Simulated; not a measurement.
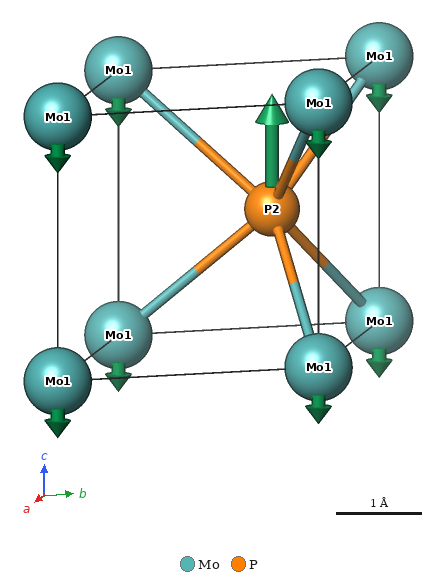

Phonons of a crystal of MoP relaxed at 1 GPa, at the zone centre. The optical levels lie at 391, 400 (×2) cm⁻¹. One mode is drawn. The green arrows give the relative displacements of the atoms. Style: ball-and-stick. Shown: the cell of the calculation, slightly off an axis.

Computed with DFT PBE, scalar-relativistic, plane waves, PAW. (plane-wave cutoff 420 eV; k-point mesh 18 × 18 × 14; occupations fermi dirac; smearing width 0.15 eV; target pressure 1 GPa; no spin polarisation)

The frequencies depend somewhat on the k-mesh and the smearing.

To which level does it belong?

The level at 391 cm⁻¹. This is the A₂″ mode, the lowest optical level, infrared-active by symmetry. The P sublattice moves against the Mo sublattice, along c; the kinetic energy is shared as P 76 %, Mo 24 %. In this calculation the crystal has no gap, so free carriers would screen its infrared response.

Timing: the PBE phonon run behind this took 86 s on one thread of Intel Xeon Platinum 8488C (Sapphire Rapids), with a peak memory of 1.2 GiB. The host was shared with other jobs. The program was a development build.
